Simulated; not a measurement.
**Geometry relaxation of Na6Cl (part 3 of 3)**

Na6Cl (slab, 14 atoms in the cell); DFT PBE+D3(BJ), scalar-relativistic, plane waves, PAW, no spin polarisation; cutoff 420 eV, 3×3×1 k-mesh, Gaussian smearing of 0.1 eV. The structure derives from an entry of the Crystallography Open Database. The input holds or restrains some coordinates. It belongs to a series of runs on one base structure; here: 1 Cl2 a cell, flat, over a bridge Na-Na site.

Geometry of the input (Å; fractional positions):
```
7.0632  0.0000  0.0000
-2.3544  6.6593  0.0000
0.0000  0.0000  23.7671
Na 0.2500  0.2500  0.3366
Na 0.2500  0.7500  0.3366
Na 0.7500  0.2500  0.3366
Na 0.7500  0.7500  0.3366
Na 0.5000  0.5000  0.4602
Na 0.5000  0.0000  0.4602
Na 0.0000  0.5000  0.4602
Na 0.0000  0.0000  0.4602
Na 0.7500  0.7500  0.5837
Na 0.7500  0.2500  0.5837
Na 0.2500  0.7500  0.5837
Na 0.2500  0.2500  0.5837
Cl 1.0000  0.5000  0.7058
Cl 1.0815  0.7994  0.7058
```

Trajectory as extended XYZ, continued
```
14
Lattice="7.0632 0.0000 0.0000 -2.3544 6.6593 0.0000 0.0000 0.0000 23.7671" Properties=species:S:1:pos:R:3:forces:R:3 step=9 energy=-20002.13826
Na    1.1772    1.6648    8.0000   -0.0166   0.0001   0.0401
Na    0.0000    4.9944    8.0000   -0.0196  -0.0038   0.0323
Na    4.7088    1.6648    8.0000    0.0162   0.0022   0.0245
Na    3.5316    4.9944    8.0000    0.0170  -0.0039   0.0285
Na    2.3469    3.3201   11.0854    0.0071   0.0017   0.1051
Na    3.5207   -0.0213   11.0403   -0.0067  -0.0218   0.0335
Na   -1.1714    3.3184   10.9689    0.0032   0.0046  -0.0138
Na    0.0103   -0.0118   10.9877   -0.0058  -0.0046   0.0188
Na    3.7359    4.9043   14.2543    0.0955  -0.0513   0.1423
Na    4.6344    1.5832   13.9428   -0.0506  -0.1600  -0.0745
Na    0.0043    4.9225   14.1281    0.0565  -0.0760   0.0911
Na    1.0672    1.6295   14.2452   -0.1013   0.0338   0.1462
Cl    6.1232    2.8432   15.5484    0.0622   0.0109  -0.3305
Cl    5.4846    6.1863   15.7309   -0.0569   0.2682  -0.2432
14
Lattice="7.0632 0.0000 0.0000 -2.3544 6.6593 0.0000 0.0000 0.0000 23.7671" Properties=species:S:1:pos:R:3:forces:R:3 step=10 energy=-20002.26879
Na    1.1772    1.6648    8.0000   -0.0169   0.0028   0.0440
Na    0.0000    4.9944    8.0000   -0.0230  -0.0060   0.0251
Na    4.7088    1.6648    8.0000    0.0168   0.0034   0.0237
Na    3.5316    4.9944    8.0000    0.0183  -0.0087   0.0314
Na    2.3518    3.3179   11.1409    0.0147   0.0058   0.0739
Na    3.5139   -0.0415   11.0498   -0.0182  -0.0301  -0.0248
Na   -1.1670    3.3158   10.9646    0.0021   0.0030  -0.0096
Na    0.0094   -0.0202   10.9971   -0.0073  -0.0073   0.0167
Na    3.8028    4.8342   14.3214    0.0923  -0.1087   0.0962
Na    4.5873    1.4643   13.8600   -0.0037  -0.1169  -0.0317
Na    0.0555    4.9499   14.1321    0.0638   0.0776   0.0217
Na    1.0402    1.6918   14.2254    0.0327   0.0958  -0.0640
Cl    6.0769    2.8846   15.3652   -0.1778   0.0575  -0.1425
Cl    5.4886    6.2983   15.6649    0.0061   0.0318  -0.0599
14
Lattice="7.0632 0.0000 0.0000 -2.3544 6.6593 0.0000 0.0000 0.0000 23.7671" Properties=species:S:1:pos:R:3:forces:R:3 step=11 energy=-20002.37158
Na    1.1772    1.6648    8.0000   -0.0186   0.0065   0.0470
Na    0.0000    4.9944    8.0000   -0.0331  -0.0202   0.0124
Na    4.7088    1.6648    8.0000    0.0233   0.0153   0.0231
Na    3.5316    4.9944    8.0000    0.0209  -0.0142   0.0289
Na    2.3744    3.3324   11.1629    0.0154   0.0109   0.0550
Na    3.4855   -0.0510   10.9814   -0.0220  -0.0262  -0.0298
Na   -1.1516    3.3086   10.9981    0.0028   0.0016  -0.0233
Na   -0.0081   -0.0388   10.9982   -0.0073  -0.0076   0.0123
Na    3.9090    4.7756   14.3798    0.0572  -0.1070   0.0825
Na    4.5587    1.3333   13.7896   -0.0006  -0.0957  -0.0227
Na    0.0999    5.0216   14.1239    0.0797   0.0623   0.0045
Na    1.0117    1.7460   14.1580    0.0343   0.0877  -0.0817
Cl    5.9729    2.9269   15.1997   -0.1636   0.0704  -0.0812
Cl    5.5379    6.3844   15.6550    0.0116   0.0162  -0.0264
14
Lattice="7.0632 0.0000 0.0000 -2.3544 6.6593 0.0000 0.0000 0.0000 23.7671" Properties=species:S:1:pos:R:3:forces:R:3 step=12 energy=-20002.42426
Na    1.1772    1.6648    8.0000   -0.0201   0.0079   0.0486
Na    0.0000    4.9944    8.0000   -0.0448  -0.0316  -0.0115
Na    4.7088    1.6648    8.0000    0.0274   0.0234   0.0148
Na    3.5316    4.9944    8.0000    0.0255  -0.0185   0.0273
Na    2.4025    3.3507   11.2013    0.0172   0.0154   0.0226
Na    3.4528   -0.0707   10.9196   -0.0197  -0.0075  -0.0307
Na   -1.1385    3.3031   11.0032    0.0053  -0.0035  -0.0131
Na   -0.0259   -0.0583   11.0080   -0.0091  -0.0065   0.0099
Na    3.9683    4.6807   14.4748   -0.1017   0.1463   0.0127
Na    4.5462    1.1953   13.7416    0.0504  -0.0315   0.0060
Na    0.1881    5.0861   14.1270   -0.0409   0.0155   0.0204
Na    0.9922    1.8367   14.0720   -0.0093   0.0094  -0.0195
Cl    5.8515    2.9848   15.0590    0.1247  -0.1438  -0.0167
Cl    5.5779    6.4708   15.6073   -0.0053   0.0249  -0.0702
14
Lattice="7.0632 0.0000 0.0000 -2.3544 6.6593 0.0000 0.0000 0.0000 23.7671" Properties=species:S:1:pos:R:3:forces:R:3 step=13 energy=-20002.45665
Na    1.1772    1.6648    8.0000   -0.0236   0.0160   0.0495
Na    0.0000    4.9944    8.0000   -0.0496  -0.0406  -0.0355
Na    4.7088    1.6648    8.0000    0.0354   0.0333  -0.0082
Na    3.5316    4.9944    8.0000    0.0274  -0.0221   0.0082
Na    2.4692    3.4695   11.2339    0.0014   0.0030  -0.0037
Na    3.3722    0.0092   10.8507   -0.0035   0.0145   0.0068
Na   -1.0877    3.2766   10.9715    0.0039  -0.0025   0.0021
Na   -0.0712   -0.1016   10.9957    0.0059   0.0012  -0.0003
Na    3.8767    4.6656   14.5388    0.0070  -0.0304  -0.0016
Na    4.7044    1.0763   13.7127    0.0182  -0.0398  -0.0215
Na    0.1180    5.1479   14.0039    0.0114   0.0258  -0.0247
Na    1.0988    1.8807   13.9925    0.0359   0.0260  -0.0400
Cl    5.9242    2.9968   14.8851   -0.0130  -0.0105   0.0474
Cl    5.5002    6.5002   15.4866   -0.0566   0.0261   0.0219
14
Lattice="7.0632 0.0000 0.0000 -2.3544 6.6593 0.0000 0.0000 0.0000 23.7671" Properties=species:S:1:pos:R:3:forces:R:3 step=14 energy=-20002.48085
Na    1.1772    1.6648    8.0000   -0.0274   0.0222   0.0476
Na    0.0000    4.9944    8.0000   -0.0484  -0.0427  -0.0357
Na    4.7088    1.6648    8.0000    0.0435   0.0394  -0.0155
Na    3.5316    4.9944    8.0000    0.0277  -0.0218  -0.0032
Na    2.5126    3.5505   11.2409   -0.0064   0.0118  -0.0271
Na    3.3283    0.0852   10.8273    0.0147   0.0124   0.0221
Na   -1.0471    3.2600   10.9712   -0.0034  -0.0005   0.0011
Na   -0.0799   -0.1242   10.9854    0.0146   0.0030  -0.0252
Na    3.8486    4.5674   14.5780    0.0370  -0.0431   0.0095
Na    4.8623    0.9638   13.6892    0.0593  -0.0397   0.0326
Na    0.0191    5.2275   13.9409    0.0308  -0.0003  -0.0013
Na    1.1990    1.9400   13.9112    0.0106  -0.0052   0.0063
Cl    5.9822    2.9841   14.8166   -0.0627   0.1397   0.0320
Cl    5.3499    6.5703   15.4021   -0.0900  -0.0753  -0.0433
14
Lattice="7.0632 0.0000 0.0000 -2.3544 6.6593 0.0000 0.0000 0.0000 23.7671" Properties=species:S:1:pos:R:3:forces:R:3 step=15 energy=-20002.52985
Na    1.1772    1.6648    8.0000   -0.0285   0.0250   0.0399
Na    0.0000    4.9944    8.0000   -0.0475  -0.0384  -0.0272
Na    4.7088    1.6648    8.0000    0.0486   0.0430  -0.0214
Na    3.5316    4.9944    8.0000    0.0302  -0.0215  -0.0174
Na    2.5283    3.6027   11.2269   -0.0199   0.0003  -0.0255
Na    3.3260    0.1404   10.8399    0.0357   0.0192   0.0371
Na   -1.0271    3.2517   10.9757   -0.0087  -0.0013   0.0090
Na   -0.0671   -0.1340   10.9605    0.0176   0.0084  -0.0345
Na    3.7682    4.4639   14.5830    0.0880  -0.0588  -0.0080
Na    5.0386    0.8864   13.7325    0.0706  -0.0163   0.0852
Na    0.0086    5.2923   13.9021   -0.0026  -0.0072   0.0033
Na    1.2241    1.9674   13.8921    0.0119  -0.0160   0.0219
Cl    6.0078    3.0496   14.7931   -0.0504   0.0549   0.0102
Cl    5.1987    6.5536   15.2949   -0.1448   0.0088  -0.0726
14
Lattice="7.0632 0.0000 0.0000 -2.3544 6.6593 0.0000 0.0000 0.0000 23.7671" Properties=species:S:1:pos:R:3:forces:R:3 step=16 energy=-20002.59122
Na    1.1772    1.6648    8.0000   -0.0286   0.0233   0.0345
Na    0.0000    4.9944    8.0000   -0.0422  -0.0260   0.0020
Na    4.7088    1.6648    8.0000    0.0498   0.0372  -0.0216
Na    3.5316    4.9944    8.0000    0.0335  -0.0135  -0.0256
Na    2.4706    3.6174   11.1718   -0.0250  -0.0024  -0.0149
Na    3.3868    0.1957   10.9107    0.0275   0.0113   0.0282
Na   -1.0692    3.2478   10.9889   -0.0070  -0.0029   0.0136
Na   -0.0261   -0.1128   10.9337    0.0035   0.0044  -0.0134
Na    3.7685    4.3222   14.4733    0.0551  -0.0275  -0.0237
Na    5.1264    0.8382   13.8707    0.0190   0.0079   0.0428
Na   -0.0312    5.3201   13.9005    0.0180  -0.0212  -0.0042
Na    1.2446    1.9645   13.9183   -0.0091  -0.0151   0.0030
Cl    6.0576    3.0741   14.8659   -0.0152   0.0367   0.0137
Cl    5.0277    6.5149   15.1987   -0.0795  -0.0122  -0.0342
14
Lattice="7.0632 0.0000 0.0000 -2.3544 6.6593 0.0000 0.0000 0.0000 23.7671" Properties=species:S:1:pos:R:3:forces:R:3 step=17 energy=-20002.61433
Na    1.1772    1.6648    8.0000   -0.0302   0.0176   0.0334
Na    0.0000    4.9944    8.0000   -0.0384  -0.0166   0.0260
Na    4.7088    1.6648    8.0000    0.0456   0.0253  -0.0185
Na    3.5316    4.9944    8.0000    0.0336  -0.0055  -0.0243
Na    2.3680    3.6126   11.1185   -0.0179  -0.0030  -0.0180
Na    3.4285    0.2325   10.9752    0.0052   0.0043   0.0020
Na   -1.1488    3.2402   11.0003    0.0051   0.0013   0.0000
Na   -0.0080   -0.0972   10.9280   -0.0036  -0.0028   0.0008
Na    3.8293    4.2412   14.3008    0.0147  -0.0017  -0.0217
Na    5.1060    0.8516   13.9449    0.0192   0.0072   0.0348
Na   -0.0029    5.2924   13.9222   -0.0111  -0.0162   0.0101
Na    1.2298    1.9213   13.9215   -0.0093  -0.0077   0.0059
Cl    6.1009    3.0687   14.9549    0.0032   0.0173   0.0027
Cl    4.9598    6.4549   15.1418   -0.0164  -0.0194  -0.0331
14
Lattice="7.0632 0.0000 0.0000 -2.3544 6.6593 0.0000 0.0000 0.0000 23.7671" Properties=species:S:1:pos:R:3:forces:R:3 step=18 energy=-20002.61433
Na    1.1772    1.6648    8.0000   -0.0302   0.0176   0.0335
Na    0.0000    4.9944    8.0000   -0.0384  -0.0166   0.0260
Na    4.7088    1.6648    8.0000    0.0456   0.0253  -0.0185
Na    3.5316    4.9944    8.0000    0.0336  -0.0055  -0.0242
Na    2.3680    3.6126   11.1185   -0.0179  -0.0030  -0.0180
Na    3.4285    0.2325   10.9752    0.0052   0.0042   0.0020
Na   -1.1488    3.2402   11.0003    0.0051   0.0013   0.0000
Na   -0.0080   -0.0972   10.9280   -0.0036  -0.0028   0.0008
Na    3.8293    4.2412   14.3008    0.0147  -0.0017  -0.0217
Na    5.1060    0.8516   13.9449    0.0192   0.0072   0.0348
Na   -0.0029    5.2924   13.9222   -0.0111  -0.0162   0.0101
Na    1.2298    1.9213   13.9215   -0.0093  -0.0077   0.0059
Cl    6.1009    3.0687   14.9549    0.0033   0.0173   0.0026
Cl    4.9598    6.4549   15.1418   -0.0164  -0.0194  -0.0333
14
Lattice="7.0632 0.0000 0.0000 -2.3544 6.6593 0.0000 0.0000 0.0000 23.7671" Properties=species:S:1:pos:R:3:forces:R:3 step=19 energy=-20002.62223
Na    1.1772    1.6648    8.0000   -0.0355   0.0048   0.0283
Na    0.0000    4.9944    8.0000   -0.0384  -0.0071   0.0325
Na    4.7088    1.6648    8.0000    0.0427   0.0162  -0.0214
Na    3.5316    4.9944    8.0000    0.0360   0.0026  -0.0290
Na    2.2708    3.6006   11.0371    0.0048  -0.0035   0.0016
Na    3.4379    0.2631   11.0015    0.0035   0.0025   0.0168
Na   -1.1868    3.2330   10.9900   -0.0081  -0.0066  -0.0135
Na   -0.0165   -0.1038   10.9353   -0.0038   0.0006   0.0055
Na    3.8695    4.1796   14.1202    0.0117  -0.0095  -0.0105
Na    5.1140    0.8544   14.0402   -0.0442   0.0097  -0.0030
Na    0.0208    5.2515   13.9181    0.0118   0.0151  -0.0103
Na    1.2077    1.8952   13.9276    0.0076  -0.0097   0.0044
Cl    6.1267    3.0779   15.0240   -0.0003  -0.0653   0.0007
Cl    4.9344    6.3786   15.0707    0.0121   0.0503  -0.0021
14
Lattice="7.0632 0.0000 0.0000 -2.3544 6.6593 0.0000 0.0000 0.0000 23.7671" Properties=species:S:1:pos:R:3:forces:R:3 step=20 energy=-20002.61173 accepted=F
Na    1.1772    1.6648    8.0000   -0.0404  -0.0103   0.0192
Na    0.0000    4.9944    8.0000   -0.0387   0.0031   0.0330
Na    4.7088    1.6648    8.0000    0.0358   0.0006  -0.0248
Na    3.5316    4.9944    8.0000    0.0379   0.0118  -0.0312
Na    2.1978    3.5689   10.9689    0.0202   0.0060   0.0263
Na    3.4556    0.2652   11.0515   -0.0149  -0.0082  -0.0042
Na   -1.2352    3.2152   10.9605    0.0043  -0.0043  -0.0224
Na   -0.0222   -0.1013   10.9448    0.0032  -0.0010   0.0164
Na    3.9664    4.1489   13.9570   -0.0249   0.0096   0.0450
Na    5.0024    0.8384   14.1212    0.0738  -0.0221   0.0041
Na    0.0194    5.1855   13.9467    0.0132   0.0103   0.0063
Na    1.2348    1.8774   13.9293   -0.0245   0.0046  -0.0160
Cl    6.1504    2.9969   15.0779   -0.0663   0.1376  -0.0307
Cl    4.9097    6.3764   15.0034    0.0212  -0.1376  -0.0211
14
Lattice="7.0632 0.0000 0.0000 -2.3544 6.6593 0.0000 0.0000 0.0000 23.7671" Properties=species:S:1:pos:R:3:forces:R:3 step=21 energy=-20002.62482
Na    1.1772    1.6648    8.0000   -0.0372  -0.0007   0.0313
Na    0.0000    4.9944    8.0000   -0.0370  -0.0021   0.0300
Na    4.7088    1.6648    8.0000    0.0375   0.0069  -0.0290
Na    3.5316    4.9944    8.0000    0.0372   0.0064  -0.0267
Na    2.2658    3.5928   11.0311   -0.0023   0.0015  -0.0036
Na    3.4366    0.2633   11.0224   -0.0010  -0.0020  -0.0071
Na   -1.2003    3.2169   10.9499    0.0031   0.0020   0.0049
Na   -0.0234   -0.1117   10.9552    0.0009  -0.0024  -0.0018
Na    3.8934    4.1671   14.0843   -0.0015   0.0011  -0.0047
Na    5.0720    0.8405   14.0515    0.0129  -0.0080   0.0072
Na    0.0342    5.2259   13.9117   -0.0090  -0.0135   0.0043
Na    1.2107    1.8850   13.9123    0.0004   0.0091  -0.0024
Cl    6.1215    3.0430   15.0219    0.0054   0.0067   0.0000
Cl    4.9441    6.3763   15.0339   -0.0094  -0.0048  -0.0024
```

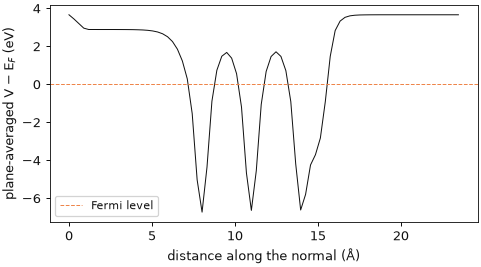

Figure 1. Plane average of the electrostatic potential energy of an electron across the cell, from the Fermi level. The vacuum level lies 3.66 eV above the Fermi level on the upper side and 2.89 eV on the lower.

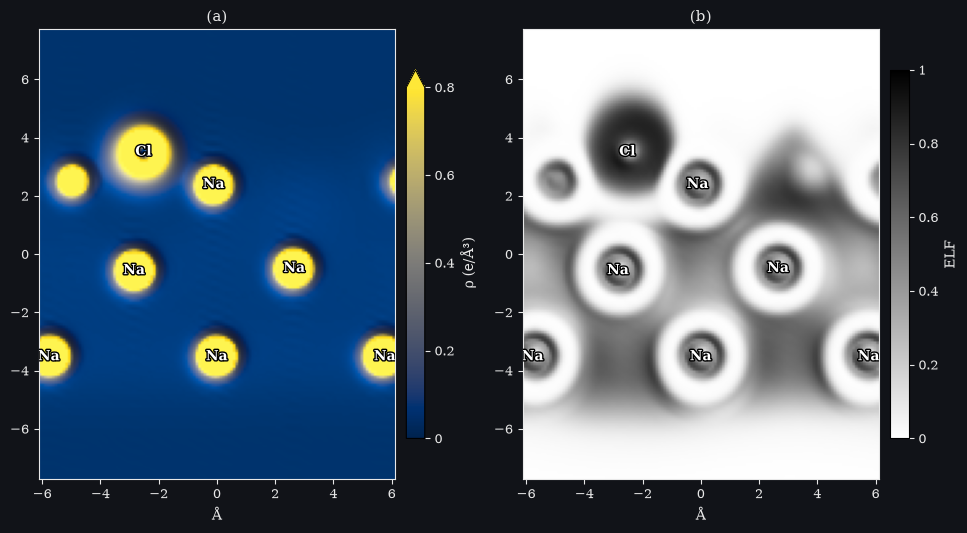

Figure 2. (a) valence electron density; (b) ELF on the (110) plane of the calculation cell, a cut from vacuum to vacuum. The section cuts through Na and Cl sites. Na–Cl (2.69 Å): ρ at the midpoint is about 0.18 e/Å³; the ELF is about 0.45 at the midpoint (no shared pair; the contact is polar). The density dies away to nearly zero in the vacuum. The strong features right at Na lie inside the PAW spheres (semicore, d or f shells) and say nothing about bonding. The fields are those of the smooth PAW valence density.

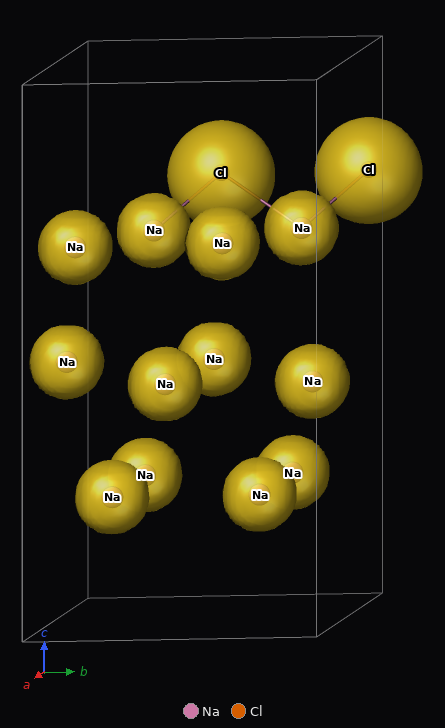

Figure 3. Isosurface of the valence charge density (pseudo) at 0.2 e/Å³ (yellow), seen slightly off an axis. Sticks mark near contacts. At this value the density breaks into separate islands; it holds about 85 % of the electrons treated as valence (semicore included). It is pinched off along the Na–Cl (2.62 Å) and Na–Cl (2.67 Å) contacts. On the grid the lowest density along these lines, outside the cores, is 0.14 e/Å³ (Na–Cl, 2.62 Å) and 0.13 e/Å³ (Na–Cl, 2.67 Å).

Results in brief

| quantity | value |
| --- | --- |
| outcome | converged under the restraints of the input |
| electrons treated | 122 |
| free energy | −20002.6248 eV |
| work function, top face | 3.66 eV |
| work function, bottom face | 2.89 eV |
| Fermi energy | −0.921 eV |
| gap on the k-point mesh | none (metallic) |
| final volume | 1117.90 Å³ |
| work function (upper face) | 3.66 eV |
| largest force (length of the vector) at the end, held atoms and coordinates included | 0.049 eV/Å |
| wall time | 4.5 min (CPU time 18 min) |
| peak memory | 1.9 GiB |

Remarks

The electronic state found may not be the lowest one. Notes on the run: the exchange-correlation potential is rough where the density is thin.

Hardware used: 4 threads of Arm Neoverse V1. The host was shared with other jobs. The program was a development build.
